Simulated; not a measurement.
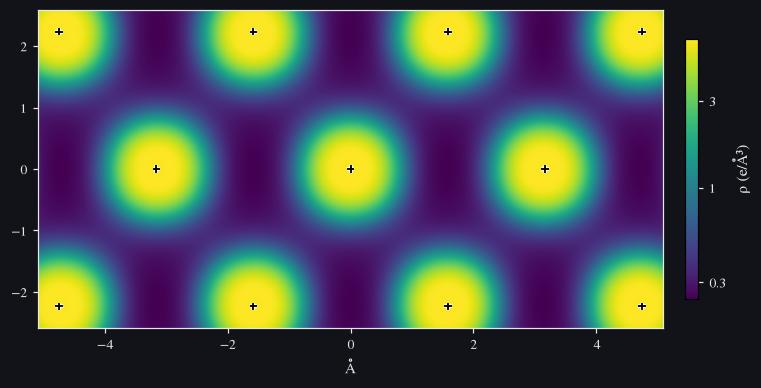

The valence pseudo-density on a plane through atoms (crosses mark nuclei in the plane).

Method: DFT PBE, scalar-relativistic, plane waves, PAW.

Candidates:
A. Mo, a = 3.16 Å, b = 3.16 Å, c = 3.16 Å, α = 90.00°, β = 90.00°, γ = 90.00°. Space group Im-3m; computed without spin polarisation.
B. Ti8Al8B (cell with a defect), a = 6.96 Å, b = 6.96 Å, c = 6.96 Å, α = 108.29°, β = 110.06°, γ = 110.06°. Computed without spin polarisation.

Which system is this?

Candidate A: Mo on the (101̄) plane of the conventional cell, which holds Mo. Mo–Mo (2.74 Å): ρ at the midpoint is about 0.37 e/Å³.

Cost: of two timed runs behind this, the shorter took 3.3 s of wall time and the longer 68 s, on 4 threads of Arm Neoverse V1 or Intel Xeon Platinum 8488C (Sapphire Rapids). Shared hosts; development build.
